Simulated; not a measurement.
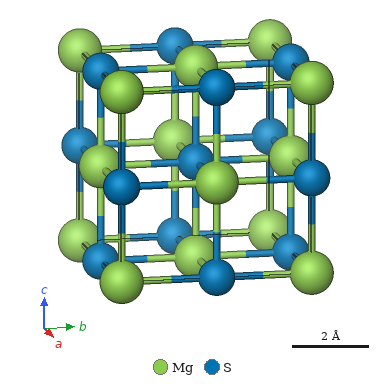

This ball-and-stick model is shown slightly off an axis. The edges of the conventional unit cell are marked. Cell: a = 5.16 Å, b = 5.16 Å, c = 5.16 Å, α = 90.00°, β = 90.00°, γ = 90.00°.

Shown is a structure as deposited in the Crystallography Open Database, scaled to 97.8 % of the listed volume, as it stood before any relaxation. It went into a calculation with the program.

Q: What structure is drawn here?

A: Composition: MgS. The structure has Fm-3m (No. 225) symmetry and a face-centred cubic lattice. Type of structure: rock salt (NaCl type). Content of the cell: 4 Mg, 4 S (Z = 4). Around each Mg lie six S in an octahedral arrangement at about 2.6 Å. The coordination shell of S holds six Mg in an octahedral arrangement at about 2.6 Å. The bonds build a three-dimensional framework.

The calculation: DFT, PAW plane waves, r2SCAN, with wavefunction cutoff 500 eV, k-points about 0.23 Å⁻¹ apart, Fermi-Dirac smearing of 0.021 eV, no spin polarisation.

Q: Does it come out as a metal, or with a gap?

A: An insulator at this level, with a gap of 3.65 eV on the k-mesh.

Q: List the Bader charges.

A: Mg +1.71 e; S -1.71 e.

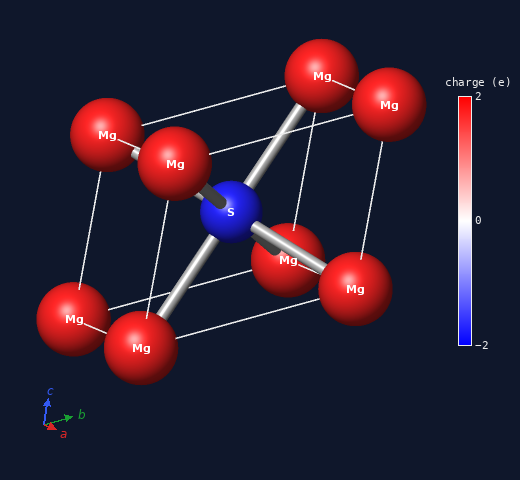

The atoms coloured by those charges. The run's cell of 2 atoms is drawn, so axes and origin can differ from the first picture.

Q: Are forces and stress small enough to call this relaxed?

A: No. All forces vanish to within 0.01 eV/Å. The pressure is 2.3 GPa, so the cell would expand.

Timing: the run behind this (2 atoms in its input) took 12 s on one thread (processor not recorded). The program was a development build.
